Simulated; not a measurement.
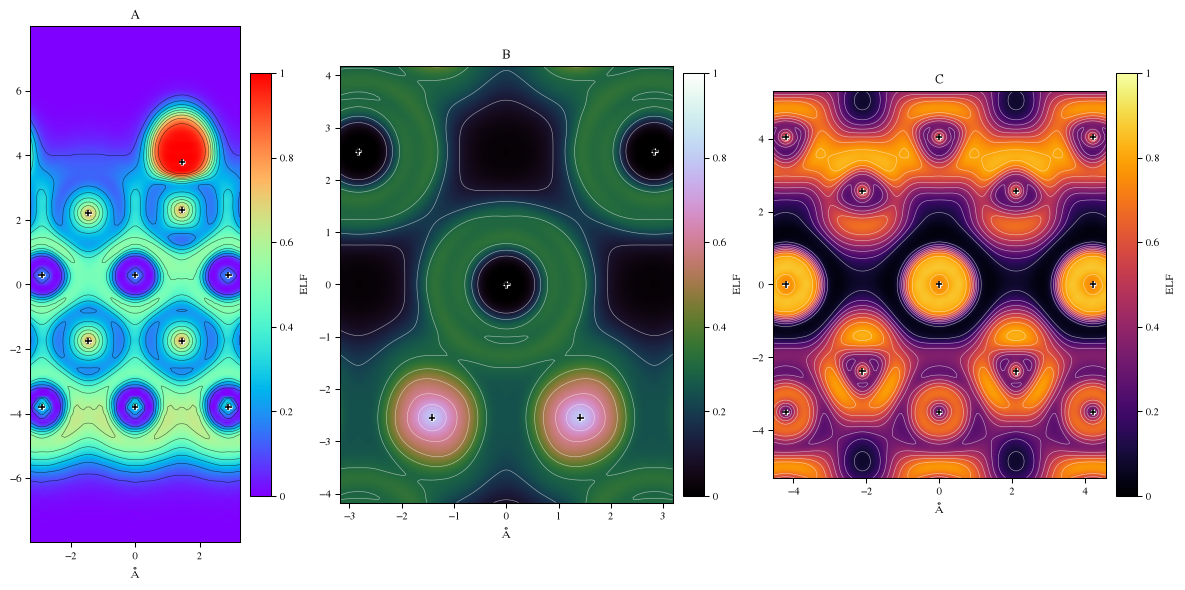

The ELF of 3 systems, each on a plane through atoms (crosses mark nuclei in the plane).

Theory: DFT PBE, scalar-relativistic, plane waves, PAW.

System 1: SnAu, the (110) plane of the conventional cell. Space group P6₃/mmc.

```yaml
crystal:
  lattice:
    - [4.41421, 0.00000, 0.00000]
    - [-2.20710, 3.82282, 0.00000]
    - [0.00000, 0.00000, 5.66981]
  atoms:
    - { symbol: Sn, position: [0.33333, 0.66667, 0.25000] }
    - { symbol: Sn, position: [0.66667, 0.33333, 0.75000] }
    - { symbol: Au, position: [0.00000, 0.00000, 0.00000] }
    - { symbol: Au, position: [0.00000, 0.00000, 0.50000] }
```

System 2: Al8Ni8H (slab), the (010) plane of the calculation cell, a cut from vacuum to vacuum. Relaxed with some atoms held in place (force components of up to 0.6 eV/Å remain on those); computed without spin polarisation.

```cif
data_structure
_symmetry_space_group_name_H-M 'P 1'
_symmetry_Int_Tables_number 1
_cell_length_a 5.7862
_cell_length_b 4.0914
_cell_length_c 25.1372
_cell_angle_alpha 90.000
_cell_angle_beta 90.000
_cell_angle_gamma 90.000
_cell_volume 595.09
loop_
_atom_site_label
_atom_site_type_symbol
_atom_site_fract_x
_atom_site_fract_y
_atom_site_fract_z
_atom_site_occupancy
Al1 Al 0.00000 0.50000 0.33814 1
Al2 Al 0.50000 0.50000 0.33814 1
Ni1 Ni 0.25000 0.00000 0.33814 1
Ni2 Ni 0.75000 0.00000 0.33814 1
Al3 Al 0.00000 0.00000 0.41953 1
Al4 Al 0.50000 0.00000 0.41953 1
Ni3 Ni 0.25000 0.50000 0.41953 1
Ni4 Ni 0.75000 0.50000 0.41953 1
Al5 Al 0.00071 0.50000 0.50038 1
Al6 Al 0.49929 0.50000 0.50038 1
Ni5 Ni 0.25000 0.00000 0.50238 1
Ni6 Ni 0.75000 0.00000 0.50018 1
Al7 Al 0.99870 0.00000 0.58473 1
Al8 Al 0.50130 0.00000 0.58473 1
Ni7 Ni 0.25000 0.50000 0.58047 1
Ni8 Ni 0.75000 0.50000 0.57695 1
H1 H 0.25000 0.50000 0.63987 1
```

System 3: CaSi3Ir, the (010) plane of the conventional cell. Space group I4mm; a structure from a database of computed crystals, not necessarily the ambient phase; computed without spin polarisation.

```cif
data_structure
_symmetry_space_group_name_H-M 'P 1'
_symmetry_Int_Tables_number 1
_cell_length_a 4.2152
_cell_length_b 4.2152
_cell_length_c 9.8994
_cell_angle_alpha 90.000
_cell_angle_beta 90.000
_cell_angle_gamma 90.000
_cell_volume 175.89
loop_
_atom_site_label
_atom_site_type_symbol
_atom_site_fract_x
_atom_site_fract_y
_atom_site_fract_z
_atom_site_occupancy
Ca1 Ca 0.00000 0.00000 0.00000 1
Ca2 Ca 0.50000 0.50000 0.50000 1
Si1 Si 0.00000 0.00000 0.40835 1
Si2 Si 0.50000 0.50000 0.90835 1
Si3 Si 0.50000 0.00000 0.25935 1
Si4 Si 0.00000 0.50000 0.75935 1
Si5 Si 0.00000 0.50000 0.25935 1
Si6 Si 0.50000 0.00000 0.75935 1
Ir1 Ir 0.00000 0.00000 0.64708 1
Ir2 Ir 0.50000 0.50000 0.14708 1
```

### Match each panel to its system.

Panel A is system 2, Al8Ni8H: the plane holds Al, Ni and H. Ni–H (1.49 Å): the ELF climbs to about 1 towards the hydrogen. Panel B is system 1, SnAu: the plane holds Sn and Au. Au–Au (2.83 Å): the ELF is about 0.25 at the midpoint; no localised pair shows between them. Panel C is system 3, CaSi3Ir: the plane holds Ca, Si and Ir. Si–Ir (2.38 Å): the ELF peaks at about 0.80 in the valence shell of Si, 0.8 Å from its nucleus, and is about 0.50 at the midpoint.

Wall times: PBE cell relaxation (2 runs, 4 to 5 atoms), 27 s to 2 min each; PBE relaxation (17 atoms), 4 min. They ran on 2 threads of Arm Neoverse V1 or Intel Xeon 6975P-C (Granite Rapids). Launch command: `dft run input.yaml --threads 2 --pin off --max-ram 5120MiB --backend cpu --events-out ev --progress --plain --runs-dir out`. This isn't a like-for-like benchmark. The hosts were shared, so the times are rough. The program was a development build.
